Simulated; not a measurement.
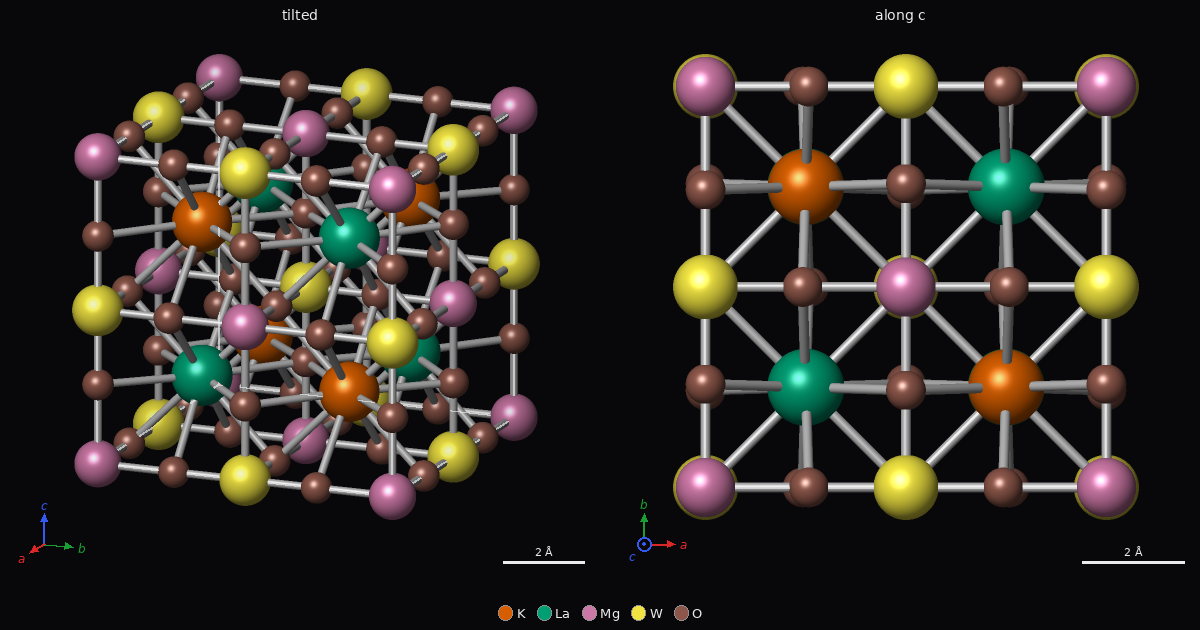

Crystal structure, ball-and-stick style, seen slightly off an axis and along the c axis. Atoms at the boundary of the conventional unit cell (the box) are drawn once for each face, edge or corner they touch.

The composition is KLaMgWO₆.

Question: What is K bonded to?

Answer: Each K has twelve O in a cuboctahedral arrangement at about 2.8 Å.

Question: How far does the bonding extend?

Answer: The bonds build a three-dimensional framework.

It goes back to a structure listed in the Materials Project. Relaxation method: DFT, r2SCAN, plane waves, PAW.

Time and hardware: the r2SCAN relaxation behind this (10 atoms in its input) took 13 s of wall time on 8 threads of Arm Neoverse V2, with a peak memory of 0.98 GiB. The host was shared, so the time is rough. The program was a development build.
